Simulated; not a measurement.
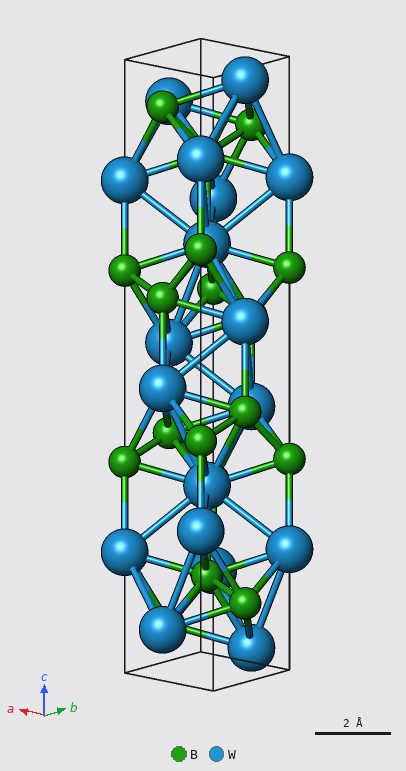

The crystal in a ball-and-stick representation, seen from a general direction. Lines trace the edges of the conventional unit cell.

Lattice: a = 3.143 Å, b = 3.143 Å, c = 16.978 Å, α = 90.00°, β = 90.00°, γ = 90.00°.

Bonds shown: B–B up to 1.95 Å, B–W up to 2.93 Å, W–W up to 2.98 Å (cut-off distances).

The composition is BW.

Q: Give the crystal system and centring.

A: Body-centred tetragonal.

Q: Name the space group.

A: I4_1/amd (No. 141), with B on 8e and W on 8e.

The structure comes from a structure based on an entry of the Crystallography Open Database. The geometry comes from a coarse first relaxation with the program, DFT PBE, scalar-relativistic, plane waves, PAW.

The PBE cell relaxation behind this (8 atoms in its input) took 13 s of wall time on 4 threads of AMD EPYC 7B13 (Zen 3), with a peak memory of 0.59 GiB. The host was shared, and the program was a development build.
